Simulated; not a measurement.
Run report: CoSi2, band-structure calculation (part 1 of 2)

System: CoSi2 (3 atoms in the cell).
Method: DFT r2SCAN, scalar-relativistic, plane waves, PAW, spin-polarised.

The structure derives from an entry of the Crystallography Open Database. Figures and captions count atoms from 1; the log counts them from 0 in places.

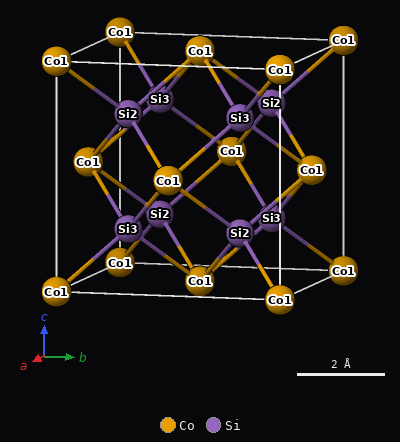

Figure 1. The structure (ball-and-stick view of the cell 4 times as large as that of the calculation, set on its symmetry axes, seen slightly off an axis; atoms are numbered from 1 in the order of the input). Near neighbours in the crystal (not all of them lie inside the picture): Co has 8 Si at 2.32 Å; Si has 4 Co at 2.32 Å.

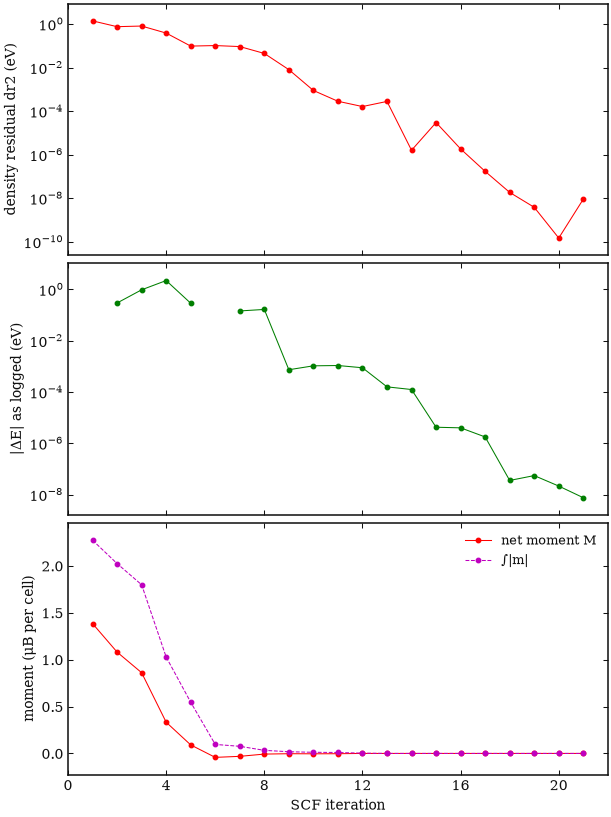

Figure 2. Convergence of the self-consistent field: density residual dr2, size of the energy change and magnetic moment against the SCF iteration. The residual falls unevenly and jumps up by a factor of two or more 2 times on the way down. The net moment goes from 1.4 to 0.0 μB per cell, and ∫|m| falls to zero.

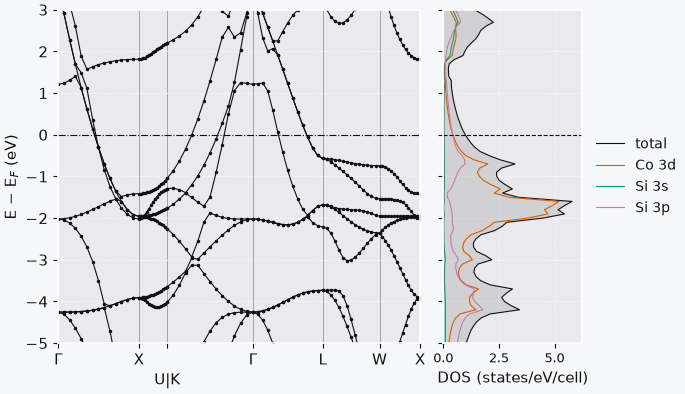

Figure 3. Band structure along Γ–X–U|K–Γ–L–W–X and density of states (projected on Löwdin-orthogonalised atomic shells), with energies from the Fermi level. Bands cross the Fermi level: a metal at this level of theory.

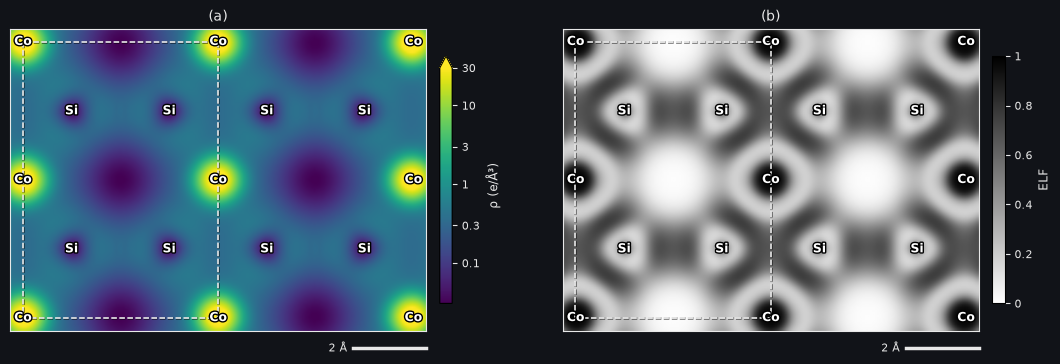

Figure 4. (a) valence electron density; (b) ELF on the (011) plane of the conventional cell. The section cuts through Co and Si sites. Co–Si (2.32 Å): ρ is about 0.5 e/Å³ halfway; the ELF is about 0.50 at the midpoint. Away from the nuclei the density in this plane falls to 0.03 e/Å³ at its lowest. The strong features right at Co lie inside the PAW spheres (semicore, d or f shells) and say nothing about bonding. The plotted fields are those of the smooth pseudo-waves, so they aren't physical inside the PAW spheres.

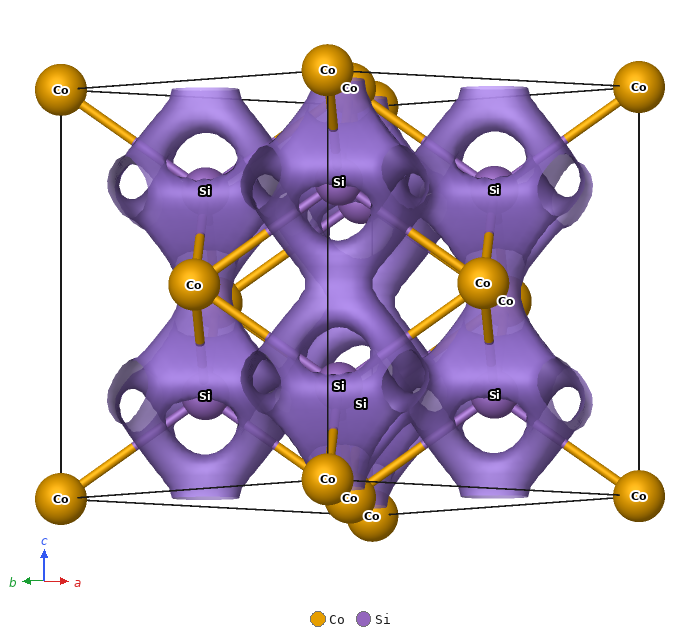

Figure 5. Isosurface of the ELF at 0.6 (purple), seen at an oblique angle. Only the valence region is drawn (cores and ρ < 0.01 e/Å³ removed). Sticks mark near contacts. The outline is the cell set on symmetry axes. The ELF exceeds this value in one network that runs through the whole crystal, counted in one cell of 12 atoms. Profiles from the grid: Co–Si (2.32 Å): the ELF peaks at about 0.75 between the atoms.

The input that produced these results follows, with the program's output.

### Input
```yaml
crystal:
  lattice:
    - [0.0, 2.679921927, 2.679921927]
    - [2.679921927, 0.0, 2.679921927]
    - [2.679921927, 2.679921927, 0.0]
  atoms:
    - { symbol: Co, position: [0.0, 0.0, 0.0], spin: 3.0 }
    - { symbol: Si, position: [0.25, 0.25, 0.25] }
    - { symbol: Si, position: [0.75, 0.75, 0.75] }
basis:
  ecutwfc: 500
kpoints:
  mp_grid: { grid: [14, 14, 14] }
  band_path:
    path:
      - [[0.0, 0.0, 0.0], [0.5, 0.0, 0.5], [0.625, 0.25, 0.625]]
      - [[0.375, 0.375, 0.75], [0.0, 0.0, 0.0], [0.5, 0.5, 0.5], [0.5, 0.25, 0.75], [0.5, 0.0, 0.5]]
    npoints: 14
hamiltonian:
  xc: r2scan
scf:
  occupations: { method: gaussian, width: 0.1 }
  n_extra_bands: 7
output:
  forces: true
  stress: true
  eigenvalues: true
  populations: true
  dos: { projected: true, de: 0.02, nscf_kmesh: { grid: [21, 21, 21] } }
  bader: true
  write_density: true
  write_potential: true
  elf: true
  volumetric_format: npy
magnetization:
  spin_polarized: true
```

Run as:
```bash
dft run input.yaml --threads 1 --pin off --max-ram 2560MiB --backend cpu --events-out ev --progress --plain --runs-dir out
```

### The program's output
```
scf.n_extra_bands = 7 over 13 filled bands (N_el = 25.0): the run solves 20 bands
Engine: dft, aarch64-unknown-linux-gnu
Pseudopotentials: kind: paw
Pseudopotential: Co, paw, valence charge 17, recommended cutoff 500 eV (meta_gga), Co.paw
Pseudopotential: Si, paw, valence charge 4, recommended cutoff 500 eV (meta_gga), Si.paw
Functional definition: r2SCAN
  parameter k0 = 0.174
  parameter k1 = 0.065
  parameter a1 = 4.9479
  exchange = r2scan_x(k0 = k0, k1 = k1, a1 = a1)
  correlation = r2scan_c
Crystal: 3 atoms, lattice volume = 38.494 Å³
Basis set: ecut = 500 eV, 941 PW (Γ), exchange–correlation on 120×120×120 points (64 copies of the dense FFT grid, shifted against one another)
Bands: 20, of which v1, the nominal top of the filled ones, is band 13 counted from 1 (12 counted from 0)
Symmetry: 48 space group operations
Space group: Fm-3m (ITA 225), of the structure as read, at distance tolerance 3.4e-5 Å
Magnetic group: BNS 225.116 (UNI 1618), of the structure as read, at distance tolerance 3.4e-5 Å
k-points: 104 of 2744
Non-local potential: Co, projectors of the file, l = 0: 3, l = 1: 2, l = 2: 3, l = 3: 1
Non-local potential: Si, projectors of the file, l = 0: 2, l = 1: 2, l = 2: 2
PAW form: soft (Blöchl's): semilocal exchange-correlation on the pseudo side does not see the compensation charge
PAW frozen core: Co, regenerated for the run's functional (the file was generated under x = pbe(κ = 0.804, μ = 0.2195149727645171), c = pbe(β = 0.06672455060314922))
PAW frozen core: Si, regenerated for the run's functional (the file was generated under x = pbe(κ = 0.804, μ = 0.2195149727645171), c = pbe(β = 0.06672455060314922))
PAW one-centre angular grid: Co, 590 points (default); XC on 160 Gauss nodes
PAW one-centre angular grid: Si, 302 points (default); XC on 160 Gauss nodes
Initial density: superposition of atomic densities (chi_scale 0.1, normalization cell)
Starting moments: Σ|m| = 3 μB on 1 of 3 sites
Initial wavefunctions: pseudopotential atomic-orbital guess
Functional: x = r2scan, c = r2scan; τ floored in thin density (d = 2e-4 eV/Å³)
```

The r2SCAN single point behind this (3 atoms in its input) needed 90 s of wall time on one thread of Arm Neoverse V2. The host was shared, and the program was a development build.
